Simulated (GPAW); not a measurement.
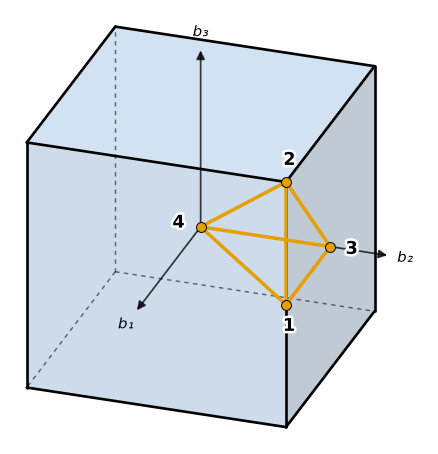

For Sr3SnO, an entry of the Crystallography Open Database, as set up for an electronic-structure calculation: the first Brillouin zone of a simple cubic lattice (cP; extended symbol cP2) is drawn with its special points numbered. Symmetry computed with spglib at a tolerance of 0.002 Å; standard conventional cell.

a = 5.120 Å, b = 5.120 Å, c = 5.120 Å, α = 90.00°, β = 90.00°, γ = 90.00°.

Labels and path follow the convention of Hinuma et al. (2017), as computed by seekpath; the arrows show the directions of the reciprocal primitive vectors b₁, b₂, b₃, in which coordinates are given.

**Give the label and coordinates of each numbered point.**

```
no.  label      coordinates
  1      M    (1/2, 1/2, 0)
  2      R  (1/2, 1/2, 1/2)
  3      X      (0, 1/2, 0)
  4      Γ        (0, 0, 0)
```

Time and hardware: the PBE single point behind this (5 atoms in its input) needed 61 s of wall time on one thread of Arm Neoverse V1. The host was shared with other jobs.
